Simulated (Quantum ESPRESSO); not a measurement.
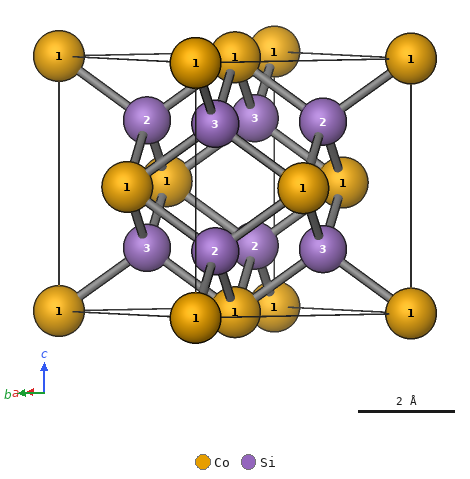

**Figure 1.** The structure as given in the input (ball-and-stick view of the cell 4 times as large as that of the calculation, set on its symmetry axes, seen at an oblique angle; atoms are numbered from 1 in the order of the input). An atom can appear more than once, as a periodic image. Near neighbours in the periodic cell (some may lie outside the picture): Co has 8 Si at 2.32 Å; Si has 4 Co at 2.32 Å.

## CoSi₂: single-point calculation (part 1 of 2)

CoSi₂ (Fm-3m, 3 atoms in the cell), computed with Kohn-Sham DFT of a periodic cell, LDA, GBRV 1.5 LDA, spin-polarised (Quantum ESPRESSO 7.5).

The structure derives from an entry of the Crystallography Open Database.

## The program's output
```
This program is part of the open-source Quantum ESPRESSO suite
     for quantum simulation of materials; please cite
         "P. Giannozzi et al., J. Phys.:Condens. Matter 21 395502 (2009);
         "P. Giannozzi et al., J. Phys.:Condens. Matter 29 465901 (2017);
         "P. Giannozzi et al., J. Chem. Phys. 152 154105 (2020);
          URL
     in publications or presentations arising from this work. More details at

     Message from routine setup:
     using ibrav=0 with symmetry is DISCOURAGED, use correct ibrav instead

     G-vector sticks info
     --------------------
     sticks:   dense  smooth     PW     G-vecs:    dense   smooth      PW
     Sum        1573     793    241                41391    14649    2445

     Using Slab Decomposition

     bravais-lattice index     =            0
     lattice parameter (alat)  =       7.1569  a.u.
     unit-cell volume          =     259.2139 (a.u.)^3
     number of atoms/cell      =            3
     number of atomic types    =            2
     number of electrons       =        25.00
     number of Kohn-Sham states=           22
     kinetic-energy cutoff     =      56.0000  Ry
     charge density cutoff     =     448.0000  Ry
     scf convergence threshold =      6.0E-10
     mixing beta               =       0.3000
     number of iterations used =            8  plain     mixing
     Exchange-correlation= SLA  PZ   NOGX NOGC
                           (   1   1   0   0   0   0   0)

     celldm(1)=   7.156892  celldm(2)=   0.000000  celldm(3)=   0.000000
     celldm(4)=   0.000000  celldm(5)=   0.000000  celldm(6)=   0.000000

     crystal axes: (cart. coord. in units of alat)
               a(1) = (   0.000000   0.707107   0.707107 )
               a(2) = (   0.707107   0.000000   0.707107 )
               a(3) = (   0.707107   0.707107   0.000000 )

     reciprocal axes: (cart. coord. in units 2 pi/alat)
               b(1) = ( -0.707107  0.707107  0.707107 )
               b(2) = (  0.707107 -0.707107  0.707107 )
               b(3) = (  0.707107  0.707107 -0.707107 )

     PseudoPot. # 1 for Co read from file:
     co_lda_v1.2.uspp.F.UPF
     Pseudo is Ultrasoft + core correction, Zval = 17.0
     Generated by new atomic code, or converted to UPF format
     Using radial grid of  863 points,  6 beta functions with:
                l(1) =   0
                l(2) =   0
                l(3) =   1
                l(4) =   1
                l(5) =   2
                l(6) =   2
     Q(r) pseudized with  8 coefficients,  rinner =    1.200   1.200   1.200
                                                       1.200   1.200

     PseudoPot. # 2 for Si read from file:
     si_lda_v1.uspp.F.UPF
     Pseudo is Ultrasoft + core correction, Zval =  4.0
     Generated by new atomic code, or converted to UPF format
     Using radial grid of  899 points,  6 beta functions with:
                l(1) =   0
                l(2) =   0
                l(3) =   1
                l(4) =   1
                l(5) =   2
                l(6) =   2
     Q(r) pseudized with  8 coefficients,  rinner =    0.900   0.900   0.900
                                                       0.900   0.900

     atomic species   valence    mass     pseudopotential
     Co               17.00    58.93320     Co( 1.00)
     Si                4.00    28.08500     Si( 1.00)

     Starting magnetic structure
     atomic species   magnetization
     Co              0.118
     Si              0.000

     48 Sym. Ops., with inversion, found

   Cartesian axes

     site n.     atom                  positions (alat units)
         1        Co     tau(   1) = (   0.0000000   0.0000000   0.0000000  )
         2        Si     tau(   2) = (   1.0606602   1.0606602   1.0606602  )
         3        Si     tau(   3) = (   0.3535534   0.3535534   0.3535534  )

     number of k points=    20  Gaussian smearing, width (Ry)=  0.0100
                       cart. coord. in units 2pi/alat
        k(    1) = (   0.0000000   0.0000000   0.0000000), wk =   0.0029155
        k(    2) = (   0.1010153   0.1010153  -0.1010153), wk =   0.0233236
        k(    3) = (   0.2020305   0.2020305  -0.2020305), wk =   0.0233236
        k(    4) = (   0.3030458   0.3030458  -0.3030458), wk =   0.0233236
        k(    5) = (   0.2020305  -0.0000000   0.0000000), wk =   0.0174927
        k(    6) = (   0.3030458   0.1010153  -0.1010153), wk =   0.0699708
        k(    7) = (   0.4040610   0.2020305  -0.2020305), wk =   0.0699708
        k(    8) = (  -0.2020305  -0.4040610   0.4040610), wk =   0.0699708
        k(    9) = (  -0.1010153  -0.3030458   0.3030458), wk =   0.0699708
        k(   10) = (  -0.0000000  -0.2020305   0.2020305), wk =   0.0349854
        k(   11) = (   0.4040610  -0.0000000   0.0000000), wk =   0.0174927
        k(   12) = (   0.5050763   0.1010153  -0.1010153), wk =   0.0699708
        k(   13) = (  -0.1010153  -0.5050763   0.5050763), wk =   0.0699708
        k(   14) = (   0.0000000  -0.4040610   0.4040610), wk =   0.0349854
        k(   15) = (   0.6060915  -0.0000000   0.0000000), wk =   0.0174927
        k(   16) = (  -0.0000000  -0.6060915   0.6060915), wk =   0.0349854
        k(   17) = (   0.4040610   0.2020305   0.0000000), wk =   0.0699708
        k(   18) = (  -0.2020305  -0.4040610   0.6060915), wk =   0.1399417
        k(   19) = (  -0.1010153  -0.5050763   0.7071068), wk =   0.0699708
        k(   20) = (   0.0000000  -0.4040610   0.6060915), wk =   0.0699708

     Dense  grid:    41391 G-vectors     FFT dimensions: (  50,  50,  50)

     Smooth grid:    14649 G-vectors     FFT dimensions: (  36,  36,  36)

     Check: negative core charge=   -0.000010
     Generating pointlists ...
     new r_m :   0.2526 (alat units)  1.8079 (a.u.) for type    1
     new r_m :   0.2526 (alat units)  1.8079 (a.u.) for type    2

     Initial potential from superposition of free atoms

     starting charge      23.9988, renormalised to      25.0000
     Starting wfcs are   21 randomized atomic wfcs +    1 random wfcs

     Self-consistent Calculation

     iteration #  1     ecut=    56.00 Ry     beta= 0.30
     Davidson diagonalization with overlap
     ethr =  1.00E-02,  avg # of iterations =  6.0

     total energy              =    -312.06178126 Ry
     estimated scf accuracy    <      15.16950928 Ry

     total magnetization       =     1.32 Bohr mag/cell
     absolute magnetization    =     1.42 Bohr mag/cell

     iteration #  2     ecut=    56.00 Ry     beta= 0.30
     Davidson diagonalization with overlap
     ethr =  1.00E-02,  avg # of iterations =  3.1

     total energy              =    -317.19412873 Ry
     estimated scf accuracy    <      14.47272440 Ry

     total magnetization       =     0.12 Bohr mag/cell
     absolute magnetization    =     0.14 Bohr mag/cell

     iteration #  3     ecut=    56.00 Ry     beta= 0.30
     Davidson diagonalization with overlap
     ethr =  1.00E-02,  avg # of iterations =  2.0

     total energy              =    -317.77061743 Ry
     estimated scf accuracy    <       2.11474283 Ry

     total magnetization       =     0.18 Bohr mag/cell
     absolute magnetization    =     0.28 Bohr mag/cell

     iteration #  4     ecut=    56.00 Ry     beta= 0.30
     Davidson diagonalization with overlap
     ethr =  8.46E-03,  avg # of iterations =  1.0

     total energy              =    -317.95423562 Ry
     estimated scf accuracy    <       0.72167610 Ry

     total magnetization       =     0.20 Bohr mag/cell
     absolute magnetization    =     0.40 Bohr mag/cell

     iteration #  5     ecut=    56.00 Ry     beta= 0.30
     Davidson diagonalization with overlap
     ethr =  2.89E-03,  avg # of iterations =  2.0

     total energy              =    -317.40665088 Ry
     estimated scf accuracy    <       2.87309487 Ry

     total magnetization       =     0.02 Bohr mag/cell
     absolute magnetization    =     0.16 Bohr mag/cell

     iteration #  6     ecut=    56.00 Ry     beta= 0.30
     Davidson diagonalization with overlap
     ethr =  2.89E-03,  avg # of iterations =  2.0

     total energy              =    -317.75604953 Ry
     estimated scf accuracy    <       0.10447105 Ry

     total magnetization       =     0.10 Bohr mag/cell
     absolute magnetization    =     0.24 Bohr mag/cell

     iteration #  7     ecut=    56.00 Ry     beta= 0.30
     Davidson diagonalization with overlap
     ethr =  4.18E-04,  avg # of iterations =  1.5

     total energy              =    -317.66519043 Ry
     estimated scf accuracy    <       0.15112353 Ry

     total magnetization       =     0.18 Bohr mag/cell
     absolute magnetization    =     0.36 Bohr mag/cell

     iteration #  8     ecut=    56.00 Ry     beta= 0.30
     Davidson diagonalization with overlap
     ethr =  4.18E-04,  avg # of iterations =  2.2

     total energy              =    -317.70131116 Ry
     estimated scf accuracy    <       0.71290330 Ry

     total magnetization       =    -0.03 Bohr mag/cell
     absolute magnetization    =     0.05 Bohr mag/cell

     iteration #  9     ecut=    56.00 Ry     beta= 0.30
     Davidson diagonalization with overlap
     ethr =  4.18E-04,  avg # of iterations =  1.4

     total energy              =    -317.73189440 Ry
     estimated scf accuracy    <       0.04042359 Ry

     total magnetization       =     0.01 Bohr mag/cell
     absolute magnetization    =     0.04 Bohr mag/cell

     iteration # 10     ecut=    56.00 Ry     beta= 0.30
     Davidson diagonalization with overlap
     ethr =  1.62E-04,  avg # of iterations =  1.1

     total energy              =    -317.73527272 Ry
     estimated scf accuracy    <       0.00092371 Ry

     total magnetization       =    -0.00 Bohr mag/cell
     absolute magnetization    =     0.00 Bohr mag/cell

     iteration # 11     ecut=    56.00 Ry     beta= 0.30
     Davidson diagonalization with overlap
     ethr =  3.69E-06,  avg # of iterations =  4.1

     total energy              =    -317.73541345 Ry
     estimated scf accuracy    <       0.00774853 Ry

     total magnetization       =     0.01 Bohr mag/cell
     absolute magnetization    =     0.03 Bohr mag/cell

     iteration # 12     ecut=    56.00 Ry     beta= 0.30
     Davidson diagonalization with overlap
     ethr =  3.69E-06,  avg # of iterations =  1.2

     total energy              =    -317.73510542 Ry
     estimated scf accuracy    <       0.00193720 Ry

     total magnetization       =     0.01 Bohr mag/cell
     absolute magnetization    =     0.02 Bohr mag/cell

     iteration # 13     ecut=    56.00 Ry     beta= 0.30
     Davidson diagonalization with overlap
     ethr =  3.69E-06,  avg # of iterations =  1.4

     total energy              =    -317.73535441 Ry
     estimated scf accuracy    <       0.00004102 Ry

     total magnetization       =     0.00 Bohr mag/cell
     absolute magnetization    =     0.01 Bohr mag/cell

     iteration # 14     ecut=    56.00 Ry     beta= 0.30
     Davidson diagonalization with overlap
     ethr =  1.64E-07,  avg # of iterations =  1.4

     total energy              =    -317.73535529 Ry
     estimated scf accuracy    <       0.00001110 Ry

     total magnetization       =     0.00 Bohr mag/cell
     absolute magnetization    =     0.00 Bohr mag/cell

     iteration # 15     ecut=    56.00 Ry     beta= 0.30
     Davidson diagonalization with overlap
     ethr =  4.44E-08,  avg # of iterations =  1.0

     total energy              =    -317.73535484 Ry
     estimated scf accuracy    <       0.00000304 Ry

     total magnetization       =     0.00 Bohr mag/cell
     absolute magnetization    =     0.00 Bohr mag/cell

     iteration # 16     ecut=    56.00 Ry     beta= 0.30
     Davidson diagonalization with overlap
     ethr =  1.22E-08,  avg # of iterations =  1.0

     total energy              =    -317.73535579 Ry
     estimated scf accuracy    <       0.00000087 Ry

     total magnetization       =     0.00 Bohr mag/cell
     absolute magnetization    =     0.00 Bohr mag/cell

     iteration # 17     ecut=    56.00 Ry     beta= 0.30
     Davidson diagonalization with overlap
     ethr =  3.48E-09,  avg # of iterations =  2.0

     total energy              =    -317.73535380 Ry
     estimated scf accuracy    <       0.00000620 Ry

     total magnetization       =     0.00 Bohr mag/cell
     absolute magnetization    =     0.00 Bohr mag/cell

     iteration # 18     ecut=    56.00 Ry     beta= 0.30
     Davidson diagonalization with overlap
     ethr =  3.48E-09,  avg # of iterations =  2.0

     total energy              =    -317.73535477 Ry
     estimated scf accuracy    <       0.00000017 Ry

     total magnetization       =    -0.00 Bohr mag/cell
     absolute magnetization    =     0.00 Bohr mag/cell

     iteration # 19     ecut=    56.00 Ry     beta= 0.30
     Davidson diagonalization with overlap
     ethr =  6.86E-10,  avg # of iterations =  1.0

     total energy              =    -317.73535477 Ry
     estimated scf accuracy    <       0.00000005 Ry

     total magnetization       =    -0.00 Bohr mag/cell
     absolute magnetization    =     0.00 Bohr mag/cell

     iteration # 20     ecut=    56.00 Ry     beta= 0.30
     Davidson diagonalization with overlap
     ethr =  2.06E-10,  avg # of iterations =  1.1

     total energy              =    -317.73535478 Ry
     estimated scf accuracy    <          8.6E-10 Ry

     total magnetization       =    -0.00 Bohr mag/cell
     absolute magnetization    =     0.00 Bohr mag/cell

     iteration # 21     ecut=    56.00 Ry     beta= 0.30
     Davidson diagonalization with overlap
     ethr =  3.46E-12,  avg # of iterations =  4.0

     total energy              =    -317.73535478 Ry
     estimated scf accuracy    <          6.3E-10 Ry

     total magnetization       =    -0.00 Bohr mag/cell
     absolute magnetization    =     0.00 Bohr mag/cell

     iteration # 22     ecut=    56.00 Ry     beta= 0.30
     Davidson diagonalization with overlap
     ethr =  2.51E-12,  avg # of iterations =  1.7

     Magnetic moment per site  (integrated on atomic sphere of radius R)
     atom   1 (R=0.253)  charge= 15.5091  magn= -0.0000
     atom   2 (R=0.253)  charge=  1.7474  magn=  0.0000
     atom   3 (R=0.253)  charge=  1.7474  magn=  0.0000

     End of self-consistent calculation

 ------ SPIN UP ------------

          k = 0.0000 0.0000 0.0000 (  1837 PWs)   bands (ev):

   -81.4949 -45.2335 -45.2335 -45.2335  -0.5741   8.4164   8.4164   8.4164
    10.5858  10.5858  13.1636  15.9512  15.9512  15.9512  15.9658  15.9658
    15.9658  18.1372  18.1372  18.1372  20.8031  20.8031

          k = 0.1010 0.1010-0.1010 (  1862 PWs)   bands (ev):

   -81.4949 -45.2340 -45.2336 -45.2336  -0.2652   7.6969   8.5229   8.5229
    10.5056  10.5056  12.9589  14.1470  14.6812  14.6812  16.9328  16.9328
    17.6258  17.8834  17.8834  18.4475  22.3299  22.3299

          k = 0.2020 0.2020-0.2020 (  1841 PWs)   bands (ev):
```

The LDA single point behind this (3 atoms in its input) took 80 s (wall time) on one thread of Arm Neoverse V1. The command was `OMP_NUM_THREADS=1 pw.x -in pw.in > pw.out`. The host was shared, so the time is rough.
